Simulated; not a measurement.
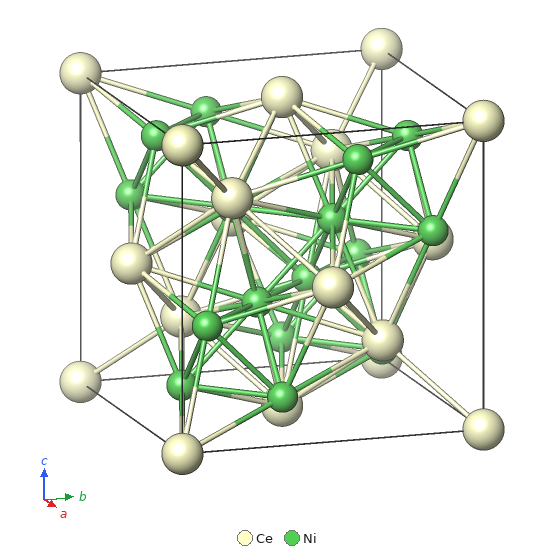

An orthographic ball-and-stick view of the structure, slightly off an axis. One conventional unit cell is framed, with atoms on its boundary repeated.

Lattice: a = 7.314 Å, b = 7.314 Å, c = 7.314 Å, α = 90.00°, β = 90.00°, γ = 90.00°.

Treated as bonds: Ce–Ce up to 3.47 Å, Ce–Ni up to 3.40 Å, Ni–Ni up to 2.90 Å (cut-off distances).

The composition is CeNi2.

Question: What lattice type does the structure have?

Answer: Face-centred cubic.

Question: Name the space group.

Answer: Fd-3m (No. 227), with Ce on 8a and Ni on 16d.

Question: What structure family is shown?

Answer: Cubic Laves phase (C15, MgCu₂ type).

Question: Describe the environment of the Ni atoms.

Answer: Each Ni has six Ce and six Ni (about 3.0 Å to Ce, 2.6 Å to Ni).

Question: What is the topology of the bonding, in broad terms?

Answer: The bonds build a three-dimensional framework.

The structure is a structure as deposited in the Crystallography Open Database, scaled to 103.7 % of the listed volume; no relaxation was done. It went into a calculation with the program.

At this level of theory the cell isn't at rest (stretched, at -5 GPa), so its distances can differ from those at equilibrium, the more so the softer the solid.

The run behind this (6 atoms in its input) took 31 s of wall time on one thread (processor not recorded). The program was a development build.
